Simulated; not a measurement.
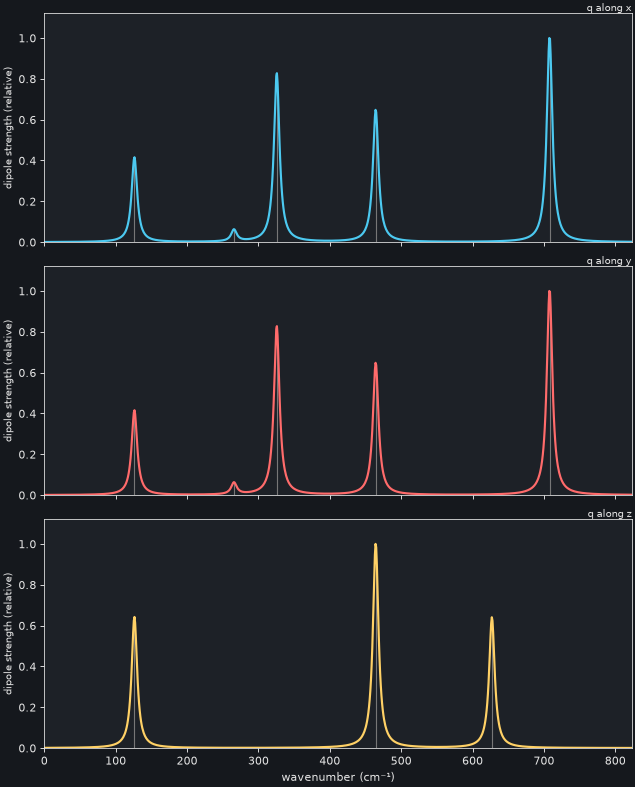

The figure shows the polar optical modes, transverse and longitudinal, for each direction of approach to the zone centre for HfO₂, space group P4_2/nmc (No. 137). Lines are broadened by Lorentzians of 9.4 cm⁻¹ full width; each panel is scaled to its strongest line.

Structure:
```xyz
6
Lattice="3.5367 0.0000 0.0000 0.0000 3.5367 0.0000 0.0000 0.0000 5.0864" Properties=species:S:1:pos:R:3 pbc="T T T"
Hf    1.7684    1.7684    2.5432
Hf    0.0000    0.0000    0.0000
O     0.0000    1.7684    3.5973
O     1.7684    0.0000    4.0323
O     1.7684    0.0000    1.4891
O     0.0000    1.7684    1.0541
```

How it was computed, with an electronic-structure code: optical phonons of an insulator on the approach to the zone centre along x, y and z with the field of polar modes, imaginary frequencies are negative; plane waves with PAW datasets. Level: PBEsol, no spin polarisation.

- wave cutoff: 420 eV
- k mesh: 6×6×6
- occupations: fixed
- pressure: 7 GPa

> Where do the polar lines stronger than 2 % of the strongest lie for each direction?

Along x the polar lines lie at 126.2, 265.7, 325.6, 464.3, 707.9 cm⁻¹; along y the polar lines lie at 126.2, 265.7, 325.6, 464.3, 707.9 cm⁻¹; along z the polar lines lie at 126.2, 464.3, 627.1 cm⁻¹.

The computed values:

```json
{"at": "x", "frequency (cm⁻¹)": "107.9", "degeneracy": "2", "dipole strength ((D/Å)²/amu)": "0"}
{"at": "x", "frequency (cm⁻¹)": "126.2", "degeneracy": "1", "dipole strength ((D/Å)²/amu)": "21.2"}
{"at": "x", "frequency (cm⁻¹)": "239.1", "degeneracy": "1", "dipole strength ((D/Å)²/amu)": "0"}
{"at": "x", "frequency (cm⁻¹)": "265.7", "degeneracy": "1", "dipole strength ((D/Å)²/amu)": "2.94"}
{"at": "x", "frequency (cm⁻¹)": "279.8", "degeneracy": "1", "dipole strength ((D/Å)²/amu)": "0"}
{"at": "x", "frequency (cm⁻¹)": "325.6", "degeneracy": "1", "dipole strength ((D/Å)²/amu)": "42.3"}
{"at": "x", "frequency (cm⁻¹)": "464.3", "degeneracy": "1", "dipole strength ((D/Å)²/amu)": "33.1"}
{"at": "x", "frequency (cm⁻¹)": "474.1", "degeneracy": "2", "dipole strength ((D/Å)²/amu)": "0"}
{"at": "x", "frequency (cm⁻¹)": "611.8", "degeneracy": "1", "dipole strength ((D/Å)²/amu)": "0"}
{"at": "x", "frequency (cm⁻¹)": "680.4", "degeneracy": "2", "dipole strength ((D/Å)²/amu)": "0"}
{"at": "x", "frequency (cm⁻¹)": "681.0", "degeneracy": "1", "dipole strength ((D/Å)²/amu)": "0"}
{"at": "x", "frequency (cm⁻¹)": "707.9", "degeneracy": "1", "dipole strength ((D/Å)²/amu)": "51.4"}
{"at": "y", "frequency (cm⁻¹)": "107.9", "degeneracy": "2", "dipole strength ((D/Å)²/amu)": "0"}
{"at": "y", "frequency (cm⁻¹)": "126.2", "degeneracy": "1", "dipole strength ((D/Å)²/amu)": "21.2"}
{"at": "y", "frequency (cm⁻¹)": "239.1", "degeneracy": "1", "dipole strength ((D/Å)²/amu)": "0"}
{"at": "y", "frequency (cm⁻¹)": "265.7", "degeneracy": "1", "dipole strength ((D/Å)²/amu)": "2.94"}
{"at": "y", "frequency (cm⁻¹)": "279.8", "degeneracy": "1", "dipole strength ((D/Å)²/amu)": "0"}
{"at": "y", "frequency (cm⁻¹)": "325.6", "degeneracy": "1", "dipole strength ((D/Å)²/amu)": "42.3"}
{"at": "y", "frequency (cm⁻¹)": "464.3", "degeneracy": "1", "dipole strength ((D/Å)²/amu)": "33.1"}
{"at": "y", "frequency (cm⁻¹)": "474.1", "degeneracy": "2", "dipole strength ((D/Å)²/amu)": "0"}
{"at": "y", "frequency (cm⁻¹)": "611.8", "degeneracy": "1", "dipole strength ((D/Å)²/amu)": "0"}
{"at": "y", "frequency (cm⁻¹)": "680.4", "degeneracy": "2", "dipole strength ((D/Å)²/amu)": "0"}
{"at": "y", "frequency (cm⁻¹)": "681.0", "degeneracy": "1", "dipole strength ((D/Å)²/amu)": "0"}
{"at": "y", "frequency (cm⁻¹)": "707.9", "degeneracy": "1", "dipole strength ((D/Å)²/amu)": "51.4"}
{"at": "z", "frequency (cm⁻¹)": "107.9", "degeneracy": "2", "dipole strength ((D/Å)²/amu)": "0"}
{"at": "z", "frequency (cm⁻¹)": "126.2", "degeneracy": "2", "dipole strength ((D/Å)²/amu)": "42.5"}
{"at": "z", "frequency (cm⁻¹)": "239.1", "degeneracy": "1", "dipole strength ((D/Å)²/amu)": "0"}
{"at": "z", "frequency (cm⁻¹)": "279.8", "degeneracy": "1", "dipole strength ((D/Å)²/amu)": "0"}
{"at": "z", "frequency (cm⁻¹)": "464.3", "degeneracy": "2", "dipole strength ((D/Å)²/amu)": "66.3"}
{"at": "z", "frequency (cm⁻¹)": "474.1", "degeneracy": "2", "dipole strength ((D/Å)²/amu)": "0"}
{"at": "z", "frequency (cm⁻¹)": "611.8", "degeneracy": "1", "dipole strength ((D/Å)²/amu)": "0"}
{"at": "z", "frequency (cm⁻¹)": "627.1", "degeneracy": "1", "dipole strength ((D/Å)²/amu)": "42.3"}
{"at": "z", "frequency (cm⁻¹)": "680.4", "degeneracy": "2", "dipole strength ((D/Å)²/amu)": "0"}
{"at": "z", "frequency (cm⁻¹)": "681.0", "degeneracy": "1", "dipole strength ((D/Å)²/amu)": "0"}
```

Cost: the PBEsol phonon run behind this took 3.2 min (wall time) on one thread of Intel Xeon 6975P-C (Granite Rapids), with a peak memory of 1.5 GiB. The command was `dft run input.yaml --threads 1 --pin off --max-ram 3072MiB --backend cpu --events-out ev --progress --plain --runs-dir out`. The host was shared, so the time is rough. The program was a development build.
